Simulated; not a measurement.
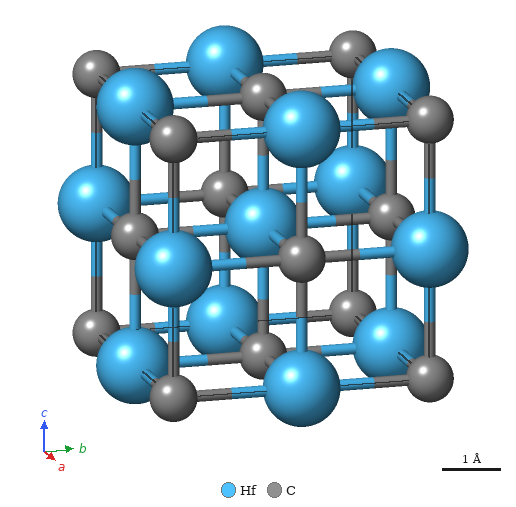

Ball-and-stick representation of a periodic structure, projected slightly off an axis. The lines enclose the conventional unit cell; boundary atoms appear with their images. Cell: a = 4.65 Å, b = 4.65 Å, c = 4.65 Å, α = 90.00°, β = 90.00°, γ = 90.00°.

The structure comes from a structure as deposited in the Crystallography Open Database. Earlier steps of the study may have refined or changed the cell and positions. A calculation with the program used it as input.

### What can be read from this drawing?

Its composition is HfC. Space group Fm-3m (No. 225), lattice face-centred cubic. The arrangement is known as rock salt (NaCl type). With Z = 4, the cell contains 4 Hf, 4 C. The neighbours of Hf are six C in an octahedral arrangement at about 2.3 Å. The C atoms are each bonded to six Hf in an octahedral arrangement at about 2.3 Å. Some metal-metal contacts may not be counted. The bonds build a three-dimensional framework.

Run with DFT PBE, scalar-relativistic, plane waves, PAW and these settings: plane-wave cutoff 420 eV, k-points about 0.15 Å⁻¹ apart, Gaussian smearing of 0.1 eV, no spin polarisation.

### What is the band gap, if any?

No gap: in this calculation bands cross the Fermi level.

### State the Bader charges by element.

Hf +1.96 e; C -1.96 e.

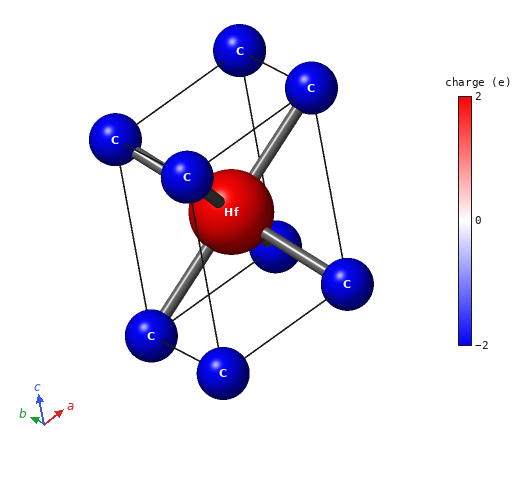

The atoms coloured by those charges. The run's cell of 2 atoms is drawn, so axes and origin can differ from the first picture.

### Is this the optimised geometry for these settings?

Yes. All forces vanish to within 0.01 eV/Å. The pressure is 0.0 GPa, close to zero.

A run of the PBE single point behind this (2 atoms in its input) took 12 s of wall time on one thread of Intel Xeon 6975P-C (Granite Rapids), with a peak memory of 0.46 GiB. The command was `dft run input.yaml --threads 1 --pin off --max-ram 2560MiB --backend cpu --events-out ev --progress --plain --runs-dir out`. The host was shared, so the time is rough. The program was a development build.
